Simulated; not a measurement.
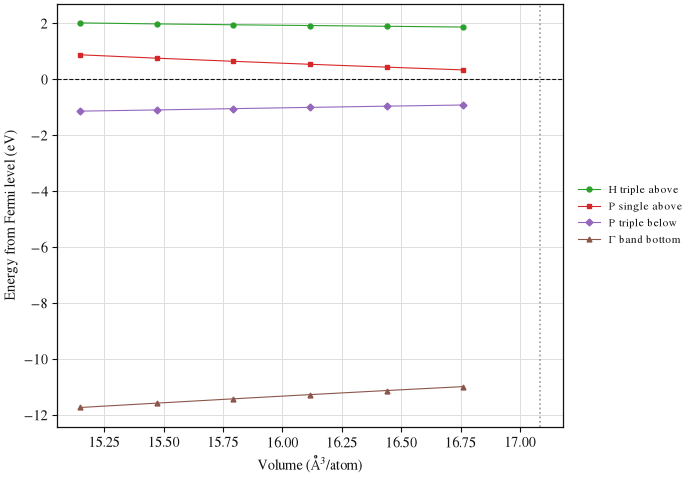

Levels at named k points against volume, from the Fermi level of each run. Each is named by its point, its degeneracy (spin aside) and its side of the Fermi level at the middle volume, where it is the nearest level on that side; the band bottom is the lowest valence level above the core-like shells. One run is left out (dotted line).

System: bcc Al, space group Im-3m, 1 atom in the primitive cell. The cell is scaled at fixed shape and fractional positions; at the middle volume, cubic a = 3.182 Å. Computed with an electronic-structure code: PBEsol, all-electron LAPW, no spin polarisation, no spin-orbit coupling, 12×12×12 k mesh, Fermi-Dirac smearing of 0.05 eV.

| volume | H triple above (eV) | P single above (eV) | P triple below (eV) | Γ band bottom (eV) |
| --- | --- | --- | --- | --- |
| 15.15 Å³/atom | 2.02 | 0.88 | −1.14 | −11.73 |
| 15.47 Å³/atom | 1.98 | 0.75 | −1.10 | −11.58 |
| 15.79 Å³/atom | 1.95 | 0.64 | −1.05 | −11.42 |
| 16.12 Å³/atom | 1.92 | 0.54 | −1.00 | −11.27 |
| 16.44 Å³/atom | 1.89 | 0.43 | −0.96 | −11.13 |
| 16.76 Å³/atom | 1.87 | 0.34 | −0.92 | −10.99 |

Estimate the levels at 17.08 Å³/atom.

Fits against the logarithm of the volume give +1.84 eV for H triple above, +0.23 eV for P single above, −0.88 eV for P triple below and −10.84 eV for Γ band bottom. The run gives +1.84, +0.24, −0.88 and −10.85 eV; the largest miss is 0.01 eV.

How does the occupied bandwidth scale with volume?

The Fermi level lies 11.73 eV above the band bottom at the smallest volume and 10.85 eV at the largest, a power law of about V^−0.65; free electrons give V^−0.67, and a width of 11.9 eV for 3 electrons an atom at the middle volume, against 11.3 eV here.

This isn't the form of Al at room conditions, which is fcc. The Fermi level is that of this mesh and smearing. The pressure runs from 8 to −2 GPa along the series.

Wall times: PBEsol single point (6 runs), 1.7 to 2.2 s each; PBEsol band structure, 2.6 s. They ran on one thread of AMD EPYC 7R43 (Zen 3). Launch command: `dft run input.yaml --threads 1 --pin off --max-ram 3072MiB --backend cpu --events-out ev --progress --plain --runs-dir out`. Each time covers all that its run computed. The hosts were shared, so the times are rough. The program was a development build.
